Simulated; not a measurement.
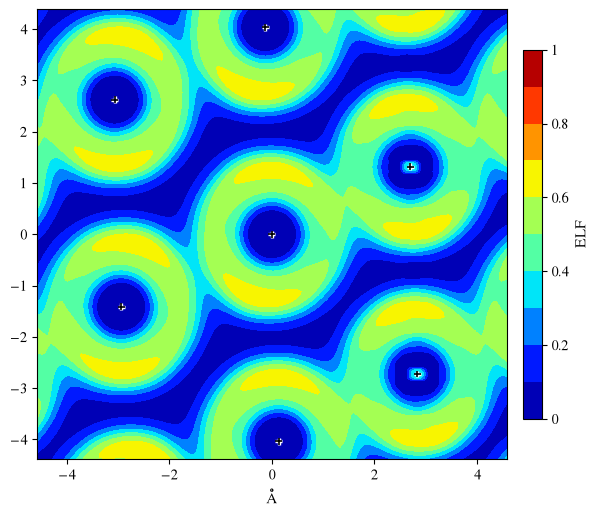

The ELF on a plane through atoms (crosses mark nuclei in the plane).

These are results of an electronic-structure code, DFT, LDA, PAW with the program's default frozen-core files, scalar-relativistic, not measurements.

Candidates:
A. Te, a = 8.47 Å, b = 4.74 Å, c = 4.04 Å, α = 90.00°, β = 91.85°, γ = 90.00°. Space group C2/m; changed on purpose from its base cell (zz strain of +2 %, PAW files); not relaxed (largest force 0.4 eV/Å); computed pressure about 4 GPa in this cell.
B. HfN, a = 4.46 Å, b = 4.46 Å, c = 4.46 Å, α = 90.00°, β = 90.00°, γ = 90.00°. Space group Fm-3m; computed pressure about 2 GPa in this cell; computed without spin polarisation.
C. Si, a = 3.84 Å, b = 3.84 Å, c = 5.49 Å, α = 90.00°, β = 90.00°, γ = 90.00°. Space group I4₁/amd; changed on purpose from its base cell (zz strain of +1 %, PAW files); computed pressure about −2 GPa in this cell.

Question: Which candidate gave the map?

Answer: Candidate A: Te on the (010) plane of the conventional cell, which holds Te. Te–Te (3.00 Å): the ELF peaks at about 0.55 in the valence shell of Te, 1.2 Å from its nucleus, and is about 0.50 at the midpoint.

Time and hardware: 3 timed runs behind this (inputs of 2 to 3 atoms) needed 2.3 to 7 s of wall time each, on one thread of AMD EPYC 9R45 (Zen 5) or Intel Xeon 6975P-C (Granite Rapids). The hosts were shared with other jobs. The program was a development build.
